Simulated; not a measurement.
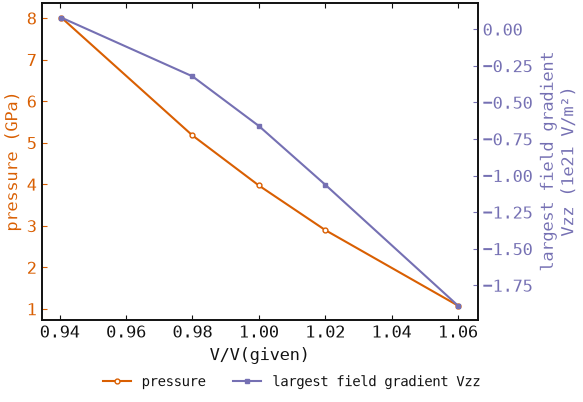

Plotted: pressure and largest field gradient Vzz against V/V(given) for Pb, space group P6_3/mmc (No. 194).

Cell as given: a = 3.480 Å, b = 3.480 Å, c = 5.590 Å, α = 90.00°, β = 90.00°, γ = 120.00°; 2 atoms.

How it was computed, with an electronic-structure code: periodic Kohn-Sham DFT of a crystal at fixed atoms, scaled to the stated factor times the given cell; pressure positive in compression. Level: PBE, no spin-orbit coupling.

| setting | value |
| --- | --- |
| method | frozen-core PAW |
| relativity | scalar |
| k mesh | 12×12×7 |
| occupations | Fermi–Dirac |
| smearing width | 0.05 eV |
| wave cutoff | 420 eV |
| PAW set | soft_2 |

V(given) is 29.31 Å³/atom.

What does the pressure do across the range?

It falls from 8.011 GPa at V/V(given) 0.941 to 1.080 GPa at 1.060.

Read off the course of the largest field gradient Vzz.

It falls from 0.079 1e21 V/m² at V/V(given) 0.941 to −1.888 1e21 V/m² at 1.060.

Caveats: field gradient without spin-orbit coupling on heavy atoms; no gap: field gradients move with the k mesh; no spin-orbit coupling on heavy atoms; the volumes run don't bracket the minimum of the energy, so any equilibrium value is extrapolated; the atomic fractions, and in a volume scan the shape, are frozen while scaling, which makes layered, chain and framework solids too stiff.

The computed values:

| V/V(given) | pressure (GPa) | largest field gradient Vzz (1e21 V/m²) |
| --- | --- | --- |
| 0.941 | 8.011 | 0.079 |
| 0.980 | 5.175 | −0.322 |
| 1.000 | 3.971 | −0.661 |
| 1.020 | 2.898 | −1.062 |
| 1.060 | 1.080 | −1.888 |

Cost: 5 timed runs behind this (inputs of 2 atoms) took 1.9 to 8 s of wall time each (median 5.2 s), on one thread of Intel Xeon Platinum 8375C (Ice Lake), where recorded. Some hosts were shared, and the program was a development build.
